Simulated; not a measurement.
Si$_{16}$O (cell with a defect)

Input file:

```
crystal:
  lattice:
    - [0.0, 5.4338342766, -5.4338342766]
    - [5.4338342766, 5.4338342766, 0.0]
    - [5.4338342766, 0.0, -5.4338342766]
  atoms:
    - { symbol: Si, position: [0.125, 0.125, 0.125] }
    - { symbol: Si, position: [0.125, 0.625, 0.125] }
    - { symbol: Si, position: [0.625, 0.125, 0.125] }
    - { symbol: Si, position: [0.625, 0.625, 0.125] }
    - { symbol: Si, position: [0.125, 0.125, 0.625] }
    - { symbol: Si, position: [0.125, 0.625, 0.625] }
    - { symbol: Si, position: [0.625, 0.125, 0.625] }
    - { symbol: Si, position: [0.625, 0.625, 0.625] }
    - { symbol: Si, position: [0.25, 0.75, 0.25] }
    - { symbol: Si, position: [0.25, 0.25, 0.25] }
    - { symbol: Si, position: [0.75, 0.75, 0.25] }
    - { symbol: Si, position: [0.75, 0.25, 0.25] }
    - { symbol: Si, position: [0.25, 0.75, 0.75] }
    - { symbol: Si, position: [0.25, 0.25, 0.75] }
    - { symbol: Si, position: [0.75, 0.75, 0.75] }
    - { symbol: Si, position: [0.75, 0.25, 0.75] }
    - { symbol: O, position: [-0.0161159368, 0.0092561417, 0.0156327396] }
basis:
  ecutwfc: 420
  xc_grid: 2
kpoints:
  mp_grid: { grid: [3, 3, 3], shift: [0.0, 0.0, 0.0] }
hamiltonian:
  xc: pbesol
scf:
  occupations: { method: gaussian, width: 0.02 }
output:
  forces: true
  stress: false
  eigenvalues: true
  write_density: true
  write_potential: true
  elf: true
  volumetric_format: npy
relax:
  adjacent_minimum: "off"
  f_tol: 0.02
  max_steps: 60
```

Command:

```sh
dft run input.yaml --threads 4 --pin off --max-ram 10240MiB --backend cpu --events-out ev --progress --plain --runs-dir out
```

The fields are those of the relaxed geometry.

Level of theory: DFT PBEsol, scalar-relativistic, plane waves, PAW.

Q: What will maps of the valence pseudo-density and electron localisation function show?

A: Si–O (1.65 Å): ρ is about 1.2 e/Å³ halfway; the ELF peaks at about 0.85 between the atoms (a shared but strongly polarised pair).

Q: Metal or insulator at this level of theory?

A: It is gapped, with a Kohn–Sham gap of 0.41 eV on the k-point mesh, an upper bound to the gap of this method.

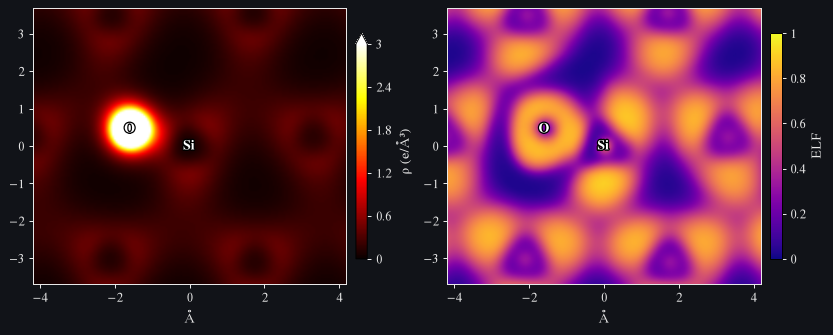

Computed valence pseudo-density and electron localisation function on the (010) plane of the calculation cell, in this order. Atoms just off the plane (Si, 0.3 Å away) can leave unmarked features too.

Core electrons are frozen (PAW), and the valence fields are smoothed inside the atomic spheres.

Time and hardware: the PBEsol relaxation behind this (17 atoms in its input) took 3 min on 4 threads of Arm Neoverse V1, with a peak memory of 0.79 GiB. The host was shared, so the time is rough. The program was a development build.
